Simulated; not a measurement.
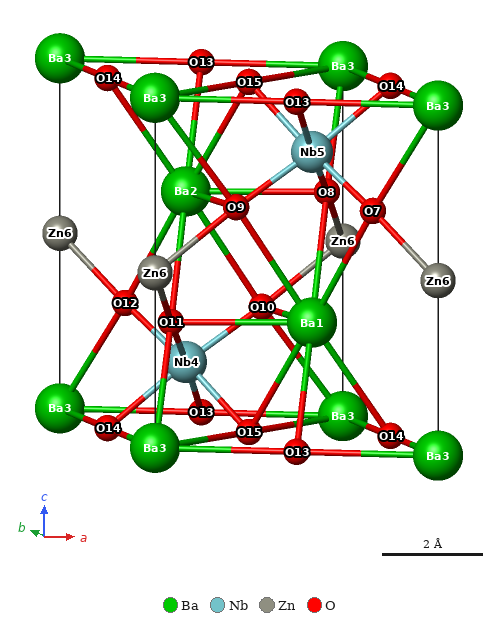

Fig. 1: The input geometry (ball-and-stick view of the cell of the calculation, seen slightly off an axis; atoms are numbered from 1 in the order of the input). An atom can appear more than once, as a periodic image.

## Band-structure calculation, with input and output: Ba₃Nb₂ZnO₉ (part 1 of 2)

Ba₃Nb₂ZnO₉ (15 atoms in the cell), computed with DFT, PBE with spin-orbit coupling, plane waves, PAW.

The structure derives from a Materials Project entry. The geometry comes from this level: r2SCAN. Figures and captions count atoms from 1; the log counts them from 0 in places.

Output:
```
scf.n_extra_bands = 14 over 122 filled bands (N_el = 122.0): the run solves 136 bands
Engine: dft, x86_64-unknown-linux-gnu
Pseudopotentials: kind: paw_fr
Pseudopotential: Ba, paw_fr, valence charge 10, recommended cutoff 420 eV (normal), Ba.paw#standard-fr
Pseudopotential: Nb, paw_fr, valence charge 13, recommended cutoff 420 eV (normal), Nb.paw#standard-fr
Pseudopotential: Zn, paw_fr, valence charge 12, recommended cutoff 420 eV (normal), Zn.paw#standard-fr
Pseudopotential: O, paw_fr, valence charge 6, recommended cutoff 420 eV (normal), O.paw#standard-fr
Functional definition: PBE
  parameter kappa = 0.804
  parameter beta = 0.06672455060314922
  exchange = pbe_x(kappa = kappa, mu = beta*pi^2/3)
  correlation = pbe_c(beta = beta)
non-collinear run that drives no moment, with spin-orbit: no starting moment large enough to seed its density (crystal.atoms[].spin), no starting occupations that ask for one, no magnetisation constraint and no magnetic field, so the semilocal B_xc is pinned to zero
Crystal: 15 atoms, lattice volume = 206.317 Å³
Basis set: ecut = 420 eV, 4055 PW (Γ), exchange–correlation on 80×80×96 points (8 copies of the dense FFT grid, shifted against one another)
Bands: 136, of which v1, the nominal top of the filled ones, is band 122 counted from 1 (121 counted from 0)
Symmetry: 12 space group operations + 12 with time reversal
Magnetic group: BNS 164.86 (UNI 1316), of the structure as read, at distance tolerance 5.9e-5 Å
k-points: 24 of 144
Projection manifold: j_resolved (fully-relativistic pseudo-atomic orbitals)
Non-local potential: Ba, projectors of the file, l = 0: 3, l = 1: 4, l = 2: 4, l = 3: 4
Non-local potential: Nb, projectors of the file, l = 0: 3, l = 1: 4, l = 2: 4, l = 3: 2
Non-local potential: Zn, projectors of the file, l = 0: 2, l = 1: 4, l = 2: 6, l = 3: 2
Non-local potential: O, projectors of the file, l = 0: 2, l = 1: 4, l = 2: 2
PAW form: soft (Blöchl's): semilocal exchange-correlation on the pseudo side does not see the compensation charge
PAW one-centre angular grid: Ba, 194 points (default); XC on 64 Gauss nodes
PAW one-centre angular grid: Nb, 590 points (default); XC on 64 Gauss nodes
PAW one-centre angular grid: Zn, 590 points (default); XC on 64 Gauss nodes
PAW one-centre angular grid: O, 110 points (default); XC on 64 Gauss nodes
Initial density: superposition of atomic densities (chi_scale 0.1, normalization cell, long waves kept (reshape's long-wave potential 0.03 eV rms))
Initial wavefunctions: pseudopotential atomic-orbital guess
Functional: x = pbe(κ = 0.804, μ = 0.2195149727645171), c = pbe(β = 0.06672455060314922)
SCF iter   1: F=—  HF=-35418.220593 eV  |F-HF|=—  |Δ(HF+E_count)|=         —  Δρ=6.65e-2  dr2=1.36e1  dr2_m=0.00e0 (ungated)  ethr=3.10e-3  |M|=0.00e0 ∫|m|=0.00e0 μB  |m|>n=0.0e0 m-floor=0.0e0 τ_xc=0.0e0  β_m=0.30  ⟨swp⟩=7.2  Hψ=7834  notcnv=0  defer=206
preconditioner: auto → Resta (q_TF=auto, 2.500 Å⁻¹)  ε∞=5.9  [insulator: Δε(μ)=3.581 eV  Ē_g=11.728 eV  n_scr=52 (ndim 8)  ℏωp=25.9 eV  f_vac=0.000  ε∞_Penn≈5.9]
spin=Noncollinear: Resta preconditioning applied to the charge; magnetization (m_x, m_y, m_z) channels mix plain (no charge-response kernel on spin).
SCF iter   2: F=—  HF=-35415.957137 eV  |F-HF|=—  |Δ(HF+E_count)|=    2.26e0  Δρ=4.54e-2  dr2=6.14e0  dr2_m=0.00e0 (ungated)  ethr=3.10e-3  |M|=0.00e0 ∫|m|=0.00e0 μB  |m|>n=0.0e0 m-floor=0.0e0 τ_xc=0.0e0  β_m=0.57  ⟨swp⟩=4.0  Hψ=2973  notcnv=0  defer=194
SCF iter   3: F=—  HF=-35414.274998 eV  |F-HF|=—  |Δ(HF+E_count)|=    1.68e0  Δρ=1.29e-2  dr2=3.63e-1  dr2_m=0.00e0 (ungated)  ethr=3.10e-3  |M|=0.00e0 ∫|m|=0.00e0 μB  |m|>n=0.0e0 m-floor=0.0e0 τ_xc=0.0e0  β_m=0.59  ⟨swp⟩=3.7  Hψ=3130  notcnv=0  defer=208
SCF iter   4: F=—  HF=-35414.190504 eV  |F-HF|=—  |Δ(HF+E_count)|=   8.45e-2  Δρ=5.87e-3  dr2=1.03e-1  dr2_m=0.00e0 (ungated)  ethr=2.98e-4  |M|=0.00e0 ∫|m|=0.00e0 μB  |m|>n=0.0e0 m-floor=0.0e0 τ_xc=0.0e0  β_m=0.65  ⟨swp⟩=2.9  Hψ=2392  notcnv=0  defer=236
SCF iter   5: F=—  HF=-35414.171407 eV  |F-HF|=—  |Δ(HF+E_count)|=   1.91e-2  Δρ=2.61e-3  dr2=1.13e-2  dr2_m=0.00e0 (ungated)  ethr=8.41e-5  |M|=0.00e0 ∫|m|=0.00e0 μB  |m|>n=0.0e0 m-floor=0.0e0 τ_xc=0.0e0  β_m=0.61  ⟨swp⟩=2.0  Hψ=2885  notcnv=0  defer=232
SCF iter   6: F=—  HF=-35414.169373 eV  |F-HF|=—  |Δ(HF+E_count)|=   2.03e-3  Δρ=1.13e-3  dr2=2.22e-3  dr2_m=0.00e0 (ungated)  ethr=9.30e-6  |M|=0.00e0 ∫|m|=0.00e0 μB  |m|>n=0.0e0 m-floor=0.0e0 τ_xc=0.0e0  β_m=0.79  ⟨swp⟩=3.1  Hψ=2721  notcnv=0  defer=240
SCF iter   7: F=—  HF=-35414.170249 eV  |F-HF|=—  |Δ(HF+E_count)|=   8.76e-4  Δρ=6.67e-4  dr2=1.77e-3  dr2_m=0.00e0 (ungated)  ethr=1.82e-6  |M|=0.00e0 ∫|m|=0.00e0 μB  |m|>n=0.0e0 m-floor=0.0e0 τ_xc=0.0e0  β_m=0.76  ⟨swp⟩=3.0  Hψ=3088  notcnv=0  defer=240
SCF iter   8: F=—  HF=-35414.170045 eV  |F-HF|=—  |Δ(HF+E_count)|=   2.04e-4  Δρ=2.33e-4  dr2=1.78e-4  dr2_m=0.00e0 (ungated)  ethr=1.45e-6  |M|=0.00e0 ∫|m|=0.00e0 μB  |m|>n=0.0e0 m-floor=0.0e0 τ_xc=0.0e0  β_m=0.74  ⟨swp⟩=2.0  Hψ=2342  notcnv=0  defer=240
SCF iter   9: F=—  HF=-35414.169805 eV  |F-HF|=—  |Δ(HF+E_count)|=   2.41e-4  Δρ=8.24e-5  dr2=1.23e-5  dr2_m=0.00e0 (ungated)  ethr=1.46e-7  |M|=0.00e0 ∫|m|=0.00e0 μB  |m|>n=0.0e0 m-floor=0.0e0 τ_xc=0.0e0  β_m=0.66  ⟨swp⟩=2.2  Hψ=2734  notcnv=0  defer=202
SCF iter  10: F=—  HF=-35414.169946 eV  |F-HF|=—  |Δ(HF+E_count)|=   1.42e-4  Δρ=1.92e-5  dr2=6.93e-7  dr2_m=0.00e0 (ungated)  ethr=1.01e-8  |M|=0.00e0 ∫|m|=0.00e0 μB  |m|>n=0.0e0 m-floor=0.0e0 τ_xc=0.0e0  β_m=0.83  ⟨swp⟩=2.0  Hψ=2856  notcnv=0  defer=190
SCF iter  11: F=-35414.169946 eV  HF=-35414.169946 eV  |F-HF|=2.47e-9  |Δ(HF+E_count)|=   1.20e-7  Δρ=4.10e-6  dr2=2.91e-8  dr2_m=0.00e0 (ungated)  ethr=8.20e-11  |M|=0.00e0 ∫|m|=0.00e0 μB  |m|>n=0.0e0 m-floor=0.0e0 τ_xc=0.0e0  ⟨swp⟩=17.0  Hψ=15478  notcnv=0
SCF 1 converged in 11 iterations: F = -35414.169946 eV  dr2 = 2.91e-8
  greatest PAW one-centre occupation: 0.999 electrons in one spin orbital (limit 2), on the Nb atom at site 4 (counted from 0), in its partial waves of l = 0
```

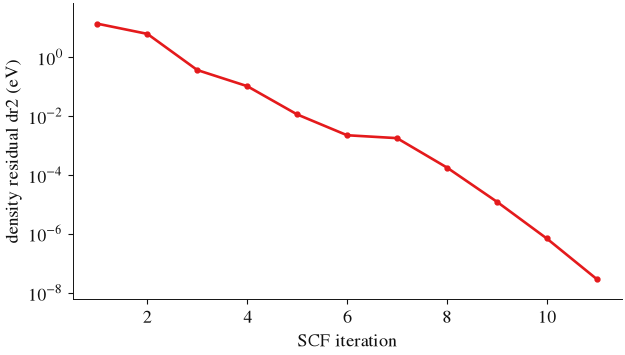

Fig. 2: Convergence of the self-consistent field: density residual dr2 against the SCF iteration. The residual falls at every step.

```
NSCF: frozen V_eff on 7 k-points
SCF converged after 11 iterations
Magnetization: |M| = 0.0000 μB,  M = (+0.0000, +0.0000, +0.0000) μB
Absolute magnetization: 0.0000 μB (∫|m|)
  site 0: m = (+0.0000, +0.0000, +0.0000) μB, |m| = 0.0000 μB  (R = 1.19 Å)
  site 1: m = (+0.0000, +0.0000, +0.0000) μB, |m| = 0.0000 μB  (R = 1.19 Å)
  site 2: m = (+0.0000, +0.0000, +0.0000) μB, |m| = 0.0000 μB  (R = 1.19 Å)
  site 3: m = (+0.0000, +0.0000, +0.0000) μB, |m| = 0.0000 μB  (R = 0.79 Å)
  site 4: m = (+0.0000, +0.0000, +0.0000) μB, |m| = 0.0000 μB  (R = 0.79 Å)
  site 5: m = (+0.0000, +0.0000, +0.0000) μB, |m| = 0.0000 μB  (R = 0.88 Å)
  site 6: m = (+0.0000, +0.0000, +0.0000) μB, |m| = 0.0000 μB  (R = 0.79 Å)
  site 7: m = (+0.0000, +0.0000, +0.0000) μB, |m| = 0.0000 μB  (R = 0.79 Å)
  site 8: m = (+0.0000, +0.0000, +0.0000) μB, |m| = 0.0000 μB  (R = 0.79 Å)
  site 9: m = (+0.0000, +0.0000, +0.0000) μB, |m| = 0.0000 μB  (R = 0.79 Å)
  site 10: m = (+0.0000, +0.0000, +0.0000) μB, |m| = 0.0000 μB  (R = 0.79 Å)
  site 11: m = (+0.0000, +0.0000, +0.0000) μB, |m| = 0.0000 μB  (R = 0.79 Å)
  site 12: m = (+0.0000, +0.0000, +0.0000) μB, |m| = 0.0000 μB  (R = 0.86 Å)
  site 13: m = (+0.0000, +0.0000, +0.0000) μB, |m| = 0.0000 μB  (R = 0.86 Å)
  site 14: m = (+0.0000, +0.0000, +0.0000) μB, |m| = 0.0000 μB  (R = 0.86 Å)
Free energy (F): -35414.169946 eV
Harris-Foulkes:  -35414.169946 eV  (|F-HF|=2.47e-9)
Internal energy: -35414.169946 eV  (E = F + TS)
E sigma→0 (E₀):  -35414.169946 eV
Fermi energy:    9.936732 eV
--- Per-component energies (eV) ---
  E_band       = -147.037889
  E_kinetic    = 3012.177576
  E_local      = -7315.459064  (includes V_loc(G=0)·N_el)
  E_nonlocal   = 1452.165283
  E_hartree    = 2747.676400
  E_xc         = -1665.278859
  E_vxc        = -1743.541669  (∫ρ·V_xc dr)
  E_paw        = -25092.837131  (= ΣΔE_a)
  E_vpaw       = -1047.757440  (= ΣTr[D̂ρ^β])
  E_aug_tail   = 0.021534  (compensation charges beyond the density's cutoff)
  E_ewald      = -8552.635686
  E_smearing   = -0.000000  (= −TS)
  E_closure    = 0.000000  (closes the sum)
  Σ components = -35414.169946   (vs F -35414.169946, Δ=0.00e0)
--- Forces (eV/Å), atoms counted from 1 ---
  atom   1  Ba     0.00000000     0.00000000    -0.01505667
  atom   2  Ba     0.00000000    -0.00000000     0.01505667
  atom   3  Ba     0.00000000    -0.00000000     0.00000000
  atom   4  Nb     0.00000000     0.00000000    -0.13291105
  atom   5  Nb     0.00000000    -0.00000000     0.13291105
  atom   6  Zn     0.00000000     0.00000000     0.00000000
  atom   7  O      0.07656338    -0.04420389    -0.04896957
  atom   8  O     -0.00000000     0.08840777    -0.04896957
  atom   9  O     -0.07656338    -0.04420389    -0.04896957
  atom  10  O      0.07656338     0.04420389     0.04896957
  atom  11  O     -0.00000000    -0.08840777     0.04896957
  atom  12  O     -0.07656338     0.04420389     0.04896957
  atom  13  O      0.00000000     0.00000000     0.00000000
  atom  14  O      0.00000000    -0.00000000     0.00000000
  atom  15  O     -0.00000000     0.00000000     0.00000000
  max |Σ_I F_I| component: 4.16e-17 eV/Å
--- Stress (GPa, compression-positive) ---
        3.268946       0.000000       0.000000
        0.000000       3.268946       0.000000
        0.000000       0.000000       3.227527
  P = ⅓ Tr σ = 3.2551 GPa (32.551 kbar)
--- Band table (eV; the first three rows and the last of 24) ---
  k-point 0: bands = ["-44.4882", "-44.4882", "-44.4867", "-44.4867", "-22.1307", "-22.1307", "-22.1029", "-22.1029", "-20.0833", "-20.0833", "-20.0772", "-20.0772", "-20.0435", "-20.0435", "-20.0320", "-20.0320", "-14.9843", "-14.9843", "-14.8643", "-14.8643", "-14.7349", "-14.7349", "-6.8346", "-6.8346", "-6.3812", "-6.3812", "-6.3810", "-6.3810", "-6.3588", "-6.3588", "-6.1569", "-6.1569", "-6.1088", "-6.1088", "-6.0504", "-6.0504", "-5.7486", "-5.7486", "-5.6685", "-5.6685", "-1.7243", "-1.7243", "-1.6658", "-1.6658", "-1.4908", "-1.4908", "0.0259", "0.0259", "0.0534", "0.0534", "0.2357", "0.2357", "0.3230", "0.3230", "0.4415", "0.4415", "0.4831", "0.4831", "5.1954", "5.1954", "5.2116", "5.2116", "5.5567", "5.5567", "5.6905", "5.6905", "5.6971", "5.6971", "5.7189", "5.7189", "5.7656", "5.7656", "5.8403", "5.8403", "5.9920", "5.9920", "6.5703", "6.5703", "6.9053", "6.9053", "7.0733", "7.0733", "7.3978", "7.3978", "7.6069", "7.6069", "7.6684", "7.6684", "7.7640", "7.7640", "7.9017", "7.9017", "7.9191", "7.9191", "8.6260", "8.6260", "8.6504", "8.6504", "8.8018", "8.8018", "8.8018", "8.8018", "8.8154", "8.8154", "9.1758", "9.1758", "9.2132", "9.2132", "9.4500", "9.4500", "9.4770", "9.4770", "9.5049", "9.5049", "9.5093", "9.5093", "9.6256", "9.6256", "9.6739", "9.6739", "9.6978", "9.6978", "12.8746", "12.8746", "13.0310", "13.0310", "13.0826", "13.0826", "14.4896", "14.4896", "14.5218", "14.5218", "14.6346", "14.6346", "14.9167", "14.9167"]
  k-point 1: bands = ["-44.4882", "-44.4882", "-44.4867", "-44.4867", "-22.1305", "-22.1305", "-22.1031", "-22.1031", "-20.0832", "-20.0832", "-20.0766", "-20.0766", "-20.0436", "-20.0436", "-20.0330", "-20.0330", "-14.9707", "-14.9707", "-14.8774", "-14.8774", "-14.7322", "-14.7322", "-6.8359", "-6.8359", "-6.5026", "-6.5026", "-6.4171", "-6.4171", "-6.4132", "-6.4132", "-6.1060", "-6.1060", "-6.0573", "-6.0573", "-5.8988", "-5.8988", "-5.7510", "-5.7510", "-5.6862", "-5.6862", "-1.8911", "-1.8911", "-1.5540", "-1.5540", "-1.4442", "-1.4442", "-0.1589", "-0.1589", "-0.0842", "-0.0842", "0.2462", "0.2462", "0.4429", "0.4429", "0.4766", "0.4766", "0.6331", "0.6331", "5.0630", "5.0630", "5.0700", "5.0700", "5.3258", "5.3258", "5.6893", "5.6893", "5.7358", "5.7358", "5.8486", "5.8486", "6.0402", "6.0402", "6.0748", "6.0748", "6.2590", "6.2590", "6.9179", "6.9179", "7.0456", "7.0456", "7.1443", "7.1443", "7.2638", "7.2638", "7.4281", "7.4281", "7.4819", "7.4819", "7.5818", "7.5818", "7.6528", "7.6528", "7.7087", "7.7087", "8.6550", "8.6550", "8.6616", "8.6616", "8.6928", "8.6928", "8.7911", "8.7911", "8.8650", "8.8650", "9.0637", "9.0637", "9.1045", "9.1045", "9.1344", "9.1344", "9.3069", "9.3069", "9.6902", "9.6902", "9.7246", "9.7246", "9.7402", "9.7402", "9.7638", "9.7638", "9.8136", "9.8136", "12.9910", "12.9910", "13.1392", "13.1392", "13.1956", "13.1956", "14.4304", "14.4304", "14.4521", "14.4521", "14.5427", "14.5427", "15.2691", "15.2691"]
  k-point 2: bands = ["-44.4882", "-44.4882", "-44.4867", "-44.4867", "-22.1304", "-22.1304", "-22.1033", "-22.1033", "-20.0832", "-20.0832", "-20.0760", "-20.0760", "-20.0436", "-20.0436", "-20.0340", "-20.0340", "-14.9516", "-14.9516", "-14.8959", "-14.8959", "-14.7297", "-14.7297", "-6.8348", "-6.8348", "-6.5979", "-6.5979", "-6.4442", "-6.4442", "-6.4388", "-6.4388", "-6.0583", "-6.0583", "-6.0087", "-6.0087", "-5.8343", "-5.8343", "-5.7217", "-5.7217", "-5.7075", "-5.7075", "-1.9839", "-1.9839", "-1.5127", "-1.5127", "-1.4022", "-1.4022", "-0.2455", "-0.2455", "-0.2396", "-0.2396", "0.3422", "0.3422", "0.4369", "0.4369", "0.5590", "0.5590", "0.6916", "0.6916", "4.9801", "4.9801", "4.9836", "4.9836", "5.1649", "5.1649", "5.7438", "5.7438", "5.7463", "5.7463", "5.8691", "5.8691", "6.5664", "6.5664", "6.6326", "6.6326", "6.6654", "6.6654", "6.8047", "6.8047", "6.8413", "6.8413", "6.8525", "6.8525", "7.1321", "7.1321", "7.3325", "7.3325", "7.3763", "7.3763", "7.4132", "7.4132", "7.5800", "7.5800", "7.8198", "7.8198", "8.4838", "8.4838", "8.5504", "8.5504", "8.5575", "8.5575", "8.7002", "8.7002", "8.8512", "8.8512", "8.9691", "8.9691", "9.0266", "9.0266", "9.1038", "9.1038", "9.1363", "9.1363", "9.7841", "9.7841", "9.8326", "9.8326", "9.8787", "9.8787", "9.9072", "9.9072", "9.9367", "9.9367", "13.1166", "13.1166", "13.2313", "13.2313", "13.2939", "13.2939", "14.3654", "14.3654", "14.3769", "14.3769", "14.4599", "14.4599", "16.0731", "16.0731"]
```

Timing: the run behind this (15 atoms in its input) took 44 s of wall time on one NVIDIA H100 GPU, with 2 threads of AMD EPYC 7R13 (Zen 3). The host was shared with other jobs. The program was a development build.
